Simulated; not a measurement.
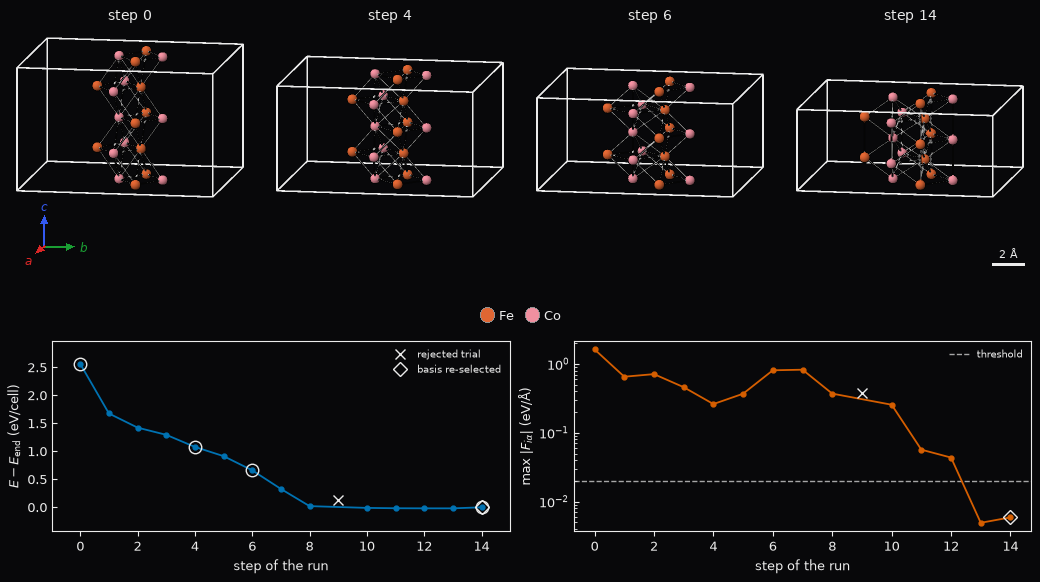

Frames of a relaxation of a wire of composition FeCo, marked on the history of the run. A ball-and-stick model of the 2 repeat of the cell, with the vacuum cut short, seen slightly off an axis.

Case: wire along [1 1 0], 8 atoms a period.

All numbers below come from DFT PBE, scalar-relativistic, plane waves, PAW. Set-up: plane-wave cutoff 420 eV; k-point mesh 1 × 1 × 14; occupations gaussian; smearing width 0.05 eV; collinear spin; cell relaxed at fixed a, b, alpha, beta, gamma; force threshold 0.02 eV/Å; at most 45 steps.

### What happens along the run?

The largest move relative to the centre of the atoms is that of a Fe atom, 0.83 Å. By element the largest moves are Fe 0.83 Å, Co 0.66 Å. Along the periodic axis the drawn cell goes c 8.047 → 5.312 Å (−34.0 %). Among the contacts that change: Co–Co 4.023 → 2.656 Å, Fe–Fe 4.023 → 2.656 Å, Co–Fe 2.464 → 2.950 Å, Co–Co 2.845 → 2.394 Å. New near contacts form, among them: Fe–Fe (4.02 → 2.66 Å). Among the angles between lasting bonds that change: Fe–Co–Fe 109.5° → 69.7°, Co–Fe–Co 109.5° → 69.7°, Co–Fe–Co 109.5° → 71.5°. Over 12 accepted moves (14 points after the start) the energy falls by 2.563 eV per cell of the calculation. Largest force component: 1.6 eV/Å at the start, 0.0059 eV/Å at the end. The line search rejected the trial step at point 9 of the run, counted from 0. At 1 point the geometry stayed and the basis and grid were re-selected for the new cell (energy shift of 18.7 meV per cell of the calculation at most each time). Cost: 5.9 min on 4 threads of Intel(R) Xeon(R) 6975P-C (Granite Rapids), on a shared host, peak memory 2.2 GiB. Energy changes below include the shifts from bases selected anew. From step 0 to 4: a Fe atom moves most (0.33 Å), energy −1.485 eV per cell of the calculation. From step 4 to 6: a Fe atom moves most (0.31 Å), energy −0.418 eV per cell of the calculation. From step 6 to 14: Co atoms move most (0.27 Å), energy −0.661 eV per cell of the calculation.

Limits of the set-up: the k-point mesh may be coarse for a cell with partly filled bands.
